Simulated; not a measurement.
Given this structure:

```cif
data_structure
_symmetry_space_group_name_H-M 'P 1'
_symmetry_Int_Tables_number 1
_cell_length_a 5.4094
_cell_length_b 5.4094
_cell_length_c 5.4094
_cell_angle_alpha 89.426
_cell_angle_beta 89.426
_cell_angle_gamma 89.426
_cell_volume 158.27
loop_
_atom_site_label
_atom_site_type_symbol
_atom_site_fract_x
_atom_site_fract_y
_atom_site_fract_z
_atom_site_occupancy
S1 S 0.75000 0.25000 0.25000 1
S2 S 0.25000 0.75000 0.25000 1
S3 S 0.25000 0.25000 0.75000 1
Zn1 Zn 0.00000 0.00000 0.00000 1
S4 S 0.75000 0.75000 0.75000 1
Zn2 Zn 0.50000 0.50000 0.00000 1
Zn3 Zn 0.50000 0.00000 0.50000 1
Zn4 Zn 0.00000 0.50000 0.50000 1
```

Question: Characterise the structure given above.

Answer: It has the composition ZnS. Strictly the space group is R3m (No. 160, within 0.01 Å). It is a distorted form of a face-centred cubic structure, space group F-43m (No. 216) within 0.25 Å: zinc blende (sphalerite type). The cell holds 8 atoms (4 Zn, 4 S), Z = 4. S bonds to four Zn in a tetrahedral arrangement at 2.33 to 2.37 Å. The Zn atoms are each bonded to four S in a tetrahedral arrangement at 2.33 to 2.37 Å. The bonds build a three-dimensional framework.

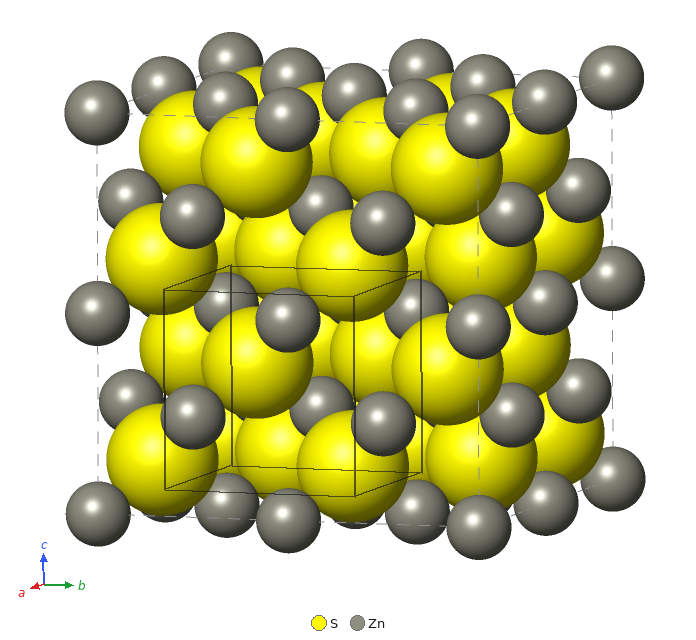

An orthographic space-filling view of the structure, slightly off an axis. The solid box is one drawn cell (a repeat of the simulation cell), and 2×2×2 cells are shown. Colours: zinc grey, sulfur yellow.

The cell started as a structure as deposited in the Crystallography Open Database. The cell was then strained or its atoms displaced on purpose. It was the input of a calculation with the program.

Timing: the run behind this (2 atoms in its input) took 21 s of wall time on one thread of Intel Xeon Platinum 8488C (Sapphire Rapids), with a peak memory of 0.41 GiB. Launch command: `dft run input.yaml --threads 1 --pin off --max-ram 3072MiB --backend cpu --events-out ev --progress --plain --runs-dir out`. The host was shared with other jobs. The program was a development build.
